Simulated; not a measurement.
System: fluorite-type BaF₂, space group Fm-3m (No. 225), 3 atoms in the primitive cell, relaxed with r2SCAN; cubic a = 6.194 Å. Starting point: HSE06, built-in PAW set, no spin polarisation, no spin-orbit coupling, 4×4×4 k mesh, 420 eV cutoff, fixed occupations. Many-body step: G0W0 with empty bands 223, screening cutoff 140 eV and frequency treatment contour deformation.

In HSE06 the smallest gap over these k points is 8.77 eV, with direct gaps of 8.88 eV at Γ, 9.43 eV at X and 10.16 eV at (0.00, 0.25, −0.25).

Question: What does G0W0 give?

Answer: Over the k points that were corrected, the smallest gap goes from 8.77 eV in HSE06 ((0.00, 0.25, −0.25) to Γ) to 10.37 eV in G0W0 ((0.00, 0.25, −0.25) to Γ), a change of +1.60 eV (+18 %). Counted from the valence top, the lowest empty level moves by +1.60 eV at Γ, +1.89 eV at X and +1.81 eV at (0.00, 0.25, −0.25); over the 8 points that were corrected the shifts run from +1.60 to +2.18 eV: a spread of 0.58 eV on a mean of 1.85 eV, so one scissor shift doesn't describe this level. Only two empty levels a point were corrected, so a higher one could drop under them. The quasiparticle weight (renormalisation factor) lies between 0.81 and 0.90 for the top filled and first empty levels.

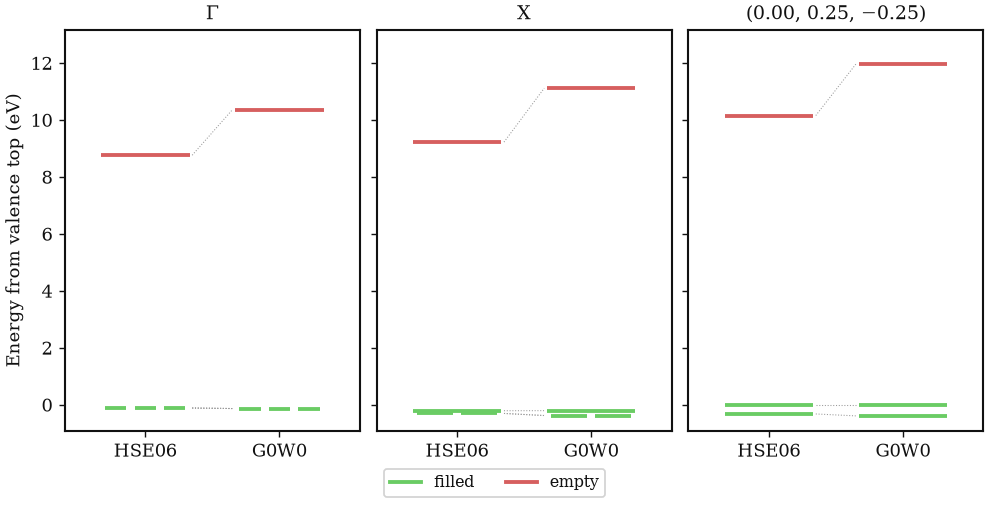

Levels at Γ, X and (0.00, 0.25, −0.25) in HSE06 and in G0W0, each set counted from its own valence top. Degenerate partners of corrected states are drawn at the same energy at named points, and can be missing at the others.

```csv
k point,HSE06 direct gap (eV),G0W0 direct gap (eV)
Γ,8.88,10.49
X,9.43,11.32
"(0.00, 0.25, −0.25)",10.16,11.97
```

The k mesh is coarse (spacing up to 0.44 Å⁻¹), so the values aren't converged, least of all with exact exchange. Spin-orbit coupling is left out, which matters for Ba. The PAW data sets were made with another functional. Bands, cutoffs and mesh are finite, so these values aren't at the basis limit.

Timing: the run behind this (3 atoms in its input) took 1.8 min of wall time on 4 threads of Arm Neoverse N1, with a peak memory of 0.89 GiB. The command was `dft run input.yaml --threads 4 --pin off --max-ram 5529MiB --backend cpu --events-out ev --progress --plain --runs-dir out`. The host was shared, so the time is rough. The program was a development build.
